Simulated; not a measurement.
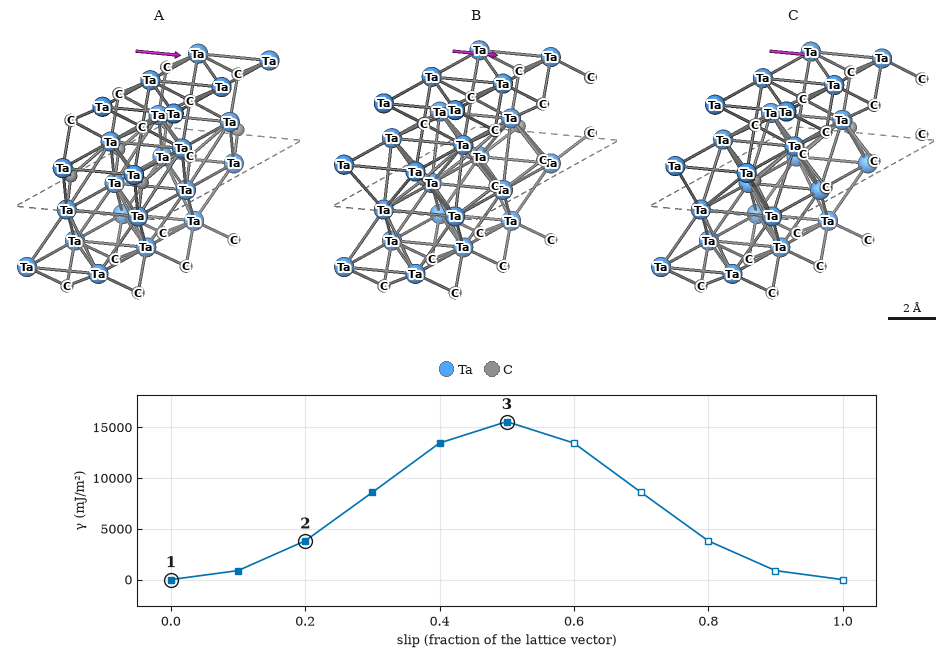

Energy scan for crystalline Ta4C3 (R3m), in which the crystal above a cut along the (0 0 −1) plane of the conventional cell (between a plane of Ta below and one of C above, 1.16 Å apart) is slid rigidly by fractions of an in-plane lattice vector 3.12 Å long (a generalised stacking fault). One cut stands in each cell, which starts 10.2 Å high; nothing is relaxed, and the dashed outline marks the cut, the arrow on top the direction of slip. The frames are shuffled; the numbered points of the plot belong to them. Hollow markers are points alike by symmetry, not computed again. A ball-and-stick model of the layers on both sides of the cut, seen obliquely from above.

Method: DFT r2SCAN, scalar-relativistic, plane waves, PAW. Settings: plane-wave cutoff 500 eV; k-point mesh 14 × 14 × 4; occupations gaussian; smearing width 0.15 eV; no spin polarisation. Energies (free energies at the smearing named) are counted from the relaxed crystal.

**Which frame belongs to which numbered point?**

Point 1 is frame B (the slip 0.00, 0 mJ/m²); 2 is frame C (the slip 0.20, 3813 mJ/m²); 3 is frame A (the slip 0.50, 15564 mJ/m²). The curve starts and ends at zero, since a full lattice vector restores the crystal. Its highest computed point is 15564 mJ/m² at slip 0.50, which the unstable stacking-fault energy of this rigid path equals or slightly exceeds. No local minimum shows among the points, so there is no metastable fault on this line. The path is symmetric about half-way. Relaxation across the fault would lower the values.

Cost: 6 of the runs behind this (r2SCAN single point; inputs of 7 atoms) took 30 to 67 s of wall time each (median 49 s), on 2 threads of Intel Xeon 6975P-C (Granite Rapids). Launch command: `dft run input.yaml --threads 2 --pin off --max-ram 5120MiB --backend cpu --events-out ev --progress --plain --runs-dir out`. The hosts were shared, and the program was a development build.
